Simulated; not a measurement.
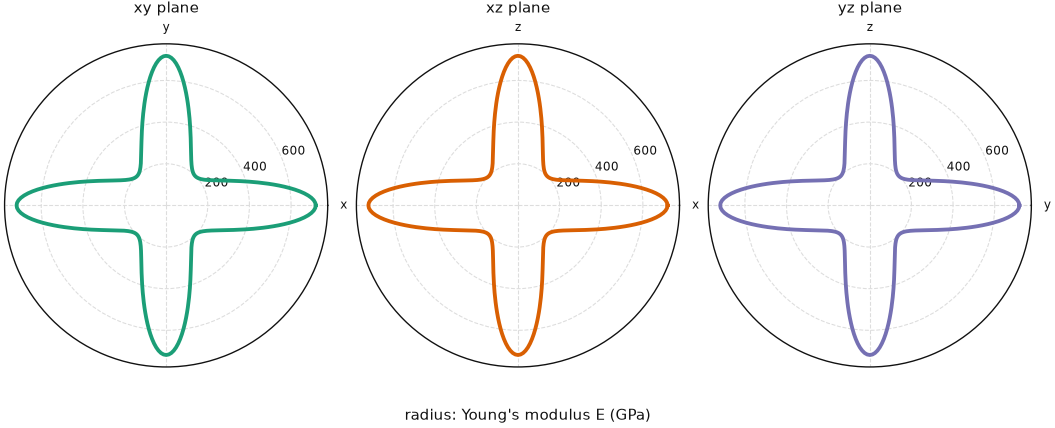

The picture above shows the Young's modulus as a function of direction in the xy, xz and yz planes for TaN, space group Fm-3m (No. 225).

Starting cell:
```
CELL_PARAMETERS angstrom
0.00000 2.19425 2.19425
2.19425 0.00000 2.19425
2.19425 2.19425 0.00000
ATOMIC_POSITIONS crystal
Ta 0.50000 0.50000 0.50000
N 0.00000 0.00000 0.00000
```

Computed with an electronic-structure code: elastic stress-strain coefficients at zero temperature from small strains of the given cell, Voigt order xx yy zz yz xz xy, Cartesian axes of the cell vectors; plane waves with PAW datasets, Γ-centred k mesh. Level: PBE, no spin polarisation.

wave cutoff 420 eV; k mesh 16×16×16; occupations Fermi–Dirac; smearing width 0.15 eV; ions relaxed; strain amplitude 0.005.

This calculation gives: bulk modulus 358.8 GPa, shear modulus 120.0 GPa, least Young's modulus over all directions 159.7 GPa and largest 718.5 GPa.

Now the cell is compressed by 2.8 % in volume, to 10.26 Å³/atom. What happens?

The bulk modulus rises from 358.8 to 405.9 GPa (+13 %), the shear modulus rises from 120.0 to 133.2 GPa (+11 %), the least Young's modulus over all directions rises from 159.7 to 169.4 GPa (+6.1 %) and the largest rises from 718.5 to 824.8 GPa (+15 %). The shift of the bulk modulus amounts to a pressure derivative K′ = −d ln K/d ln V of 4.28.

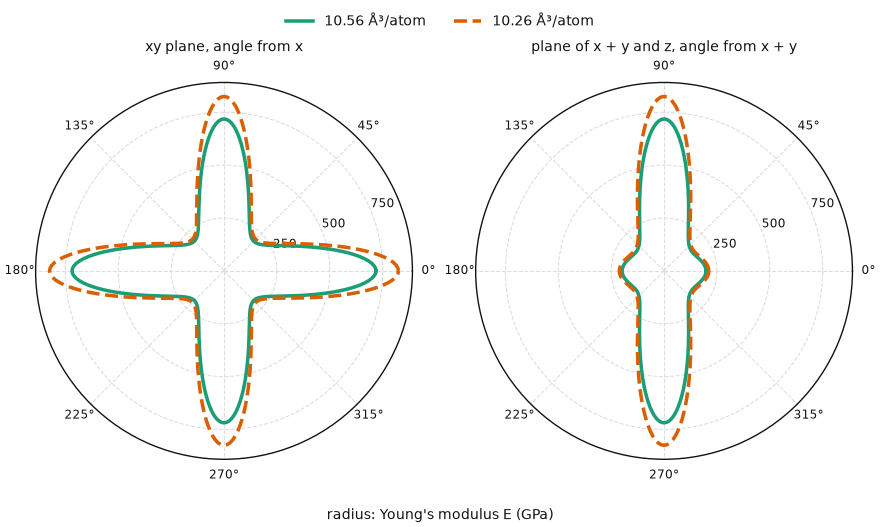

The two results together.

For both, limits of the calculation: metal sensitive to the k mesh.

Cost: of two timed runs behind this (PBE elastic-constant; inputs of 2 atoms), the shorter took 71 s of wall time and the longer 83 s, on one thread of AMD EPYC 7R43 (Zen 3). Launch command: `dft run input.yaml --threads 1 --pin off --max-ram 3072MiB --backend cpu --events-out ev --progress --plain --runs-dir out`. The hosts were shared with other jobs. The program was a development build.
